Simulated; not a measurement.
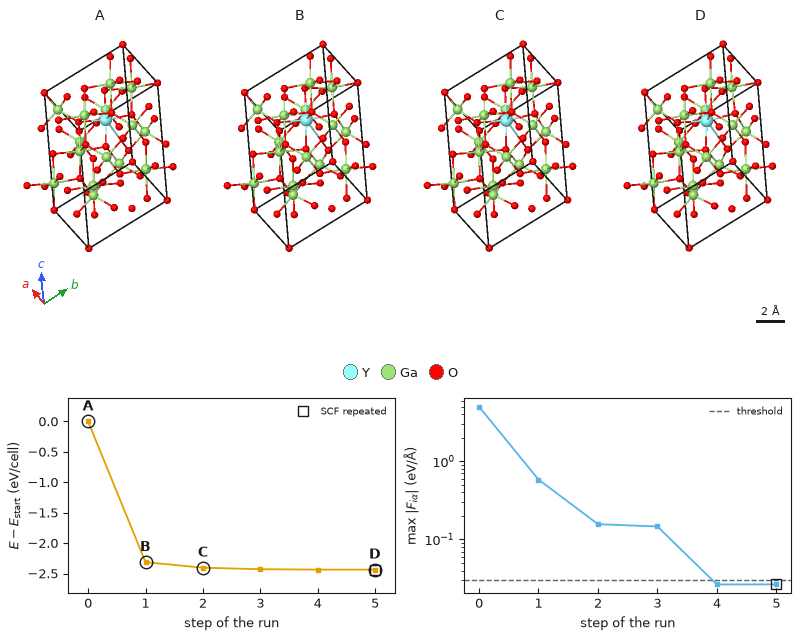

Frames of a relaxation of a defect cell of composition YGa$_{15}$O$_{24}$, marked on the history of the run. A ball-and-stick model of the cell of the calculation (origin shifted), seen from a free direction.

Computed with DFT PBE, scalar-relativistic, plane waves, PAW. (plane-wave cutoff 420 eV; k-point mesh 2 × 2 × 2; occupations gaussian; smearing width 0.02 eV; mesh shifted by (0.5, 0.5, 0.5); no spin polarisation; atoms relaxed in a fixed cell; force threshold 0.03 eV/Å; at most 40 steps)

> What happens along the run?

The largest moves, 0.27 Å, are those of O atoms. Largest moves by element: O 0.27 Å, Ga 0.13 Å, Y 0.13 Å. The lattice vectors keep their values. Among the contacts that change: O–Y 3.450 → 3.161 Å, O–Y 2.042 → 2.279 Å, O–Y 1.967 → 2.169 Å, O–Y 2.108 → 2.309 Å. Among the angles between lasting bonds that change: Y–O–Ga 122.0° → 111.1°, O–Ga–O 81.0° → 89.0°, O–Ga–O 103.2° → 96.0°. Over 4 accepted moves (5 points after the start) the energy falls by 2.436 eV per cell of the calculation. Largest force component: 5 eV/Å at the start, 0.027 eV/Å at the end. 1 step only repeated the SCF at the same geometry. From step 0 to 1: O atoms move most (0.20 Å), energy −2.313 eV per cell of the calculation. From step 1 to 2: O atoms move most (0.06 Å), energy −91.1 meV per cell of the calculation. From step 2 to 5: an O atom moves most (0.08 Å), energy −31.4 meV per cell of the calculation.

```
step  E − E(0), meV/atom  largest force component, eV/Å                         note
   0                0.00                         5.0316                             
   1              -57.84                         0.5861                             
   2              -60.11                         0.1569                             
   3              -60.73                         0.1466                             
   4              -60.90                         0.0265                             
   5              -60.90                         0.0266  same geometry, SCF repeated
```

Limits of the set-up: the periodic images lie only 7.6 Å apart, so the values are limited by the cell's size.

Cost: the PBE relaxation behind this (40 atoms in its input) took 79 s of wall time on 8 threads of Arm Neoverse V1, with a peak memory of 2.1 GiB. The command was `dft run input.yaml --threads 8 --pin off --max-ram 16384MiB --backend cpu --events-out ev --progress --plain --runs-dir out`. The host was shared, and the program was a development build.
